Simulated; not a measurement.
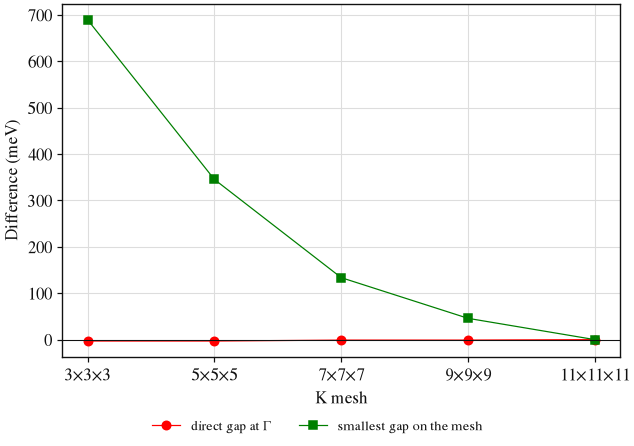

Gaps of Cu₂IBr, space group R-3m (No. 166), 4 atoms in the primitive cell (a = 3.937 Å, c = 19.163 Å (hexagonal axes)) as the k mesh is raised, all else fixed. The plot shows differences from the last run. Method: r2SCAN, built-in PAW, spin-orbit coupling, no magnetisation, 500 eV cutoff, Fermi-Dirac smearing of 0.05 eV.

> How well are these gaps converged with the k mesh?

The direct gap at Γ stays within 10 meV of the last run throughout. The smallest gap on the mesh also hangs on how near the points fall to the band edges: over the last three meshes it lies between 0.117 and 0.251 eV, so it isn't settled to 10 meV.

| k mesh | direct gap at Γ (eV) | smallest gap on the mesh (eV) |
| --- | --- | --- |
| 3×3×3 | 0.807 | 0.807 |
| 5×5×5 | 0.807 | 0.463 |
| 7×7×7 | 0.809 | 0.251 |
| 9×9×9 | 0.809 | 0.163 |
| 11×11×11 | 0.810 | 0.117 |

The PAW data sets were made with another functional. LDA, GGA and most meta-GGA functionals understate gaps. The cell comes from a database of computed structures, and whether it is the stable form of this composition wasn't checked.

Time and hardware: 5 timed runs behind this took 5.4 to 80 s of wall time each (median 25 s), on 2 threads of Intel Xeon 6975P-C (Granite Rapids). Launch command: `dft run input.yaml --threads 2 --pin off --max-ram 5632MiB --backend cpu --events-out ev --progress --plain --runs-dir out`. The hosts were shared, and the program was a development build.
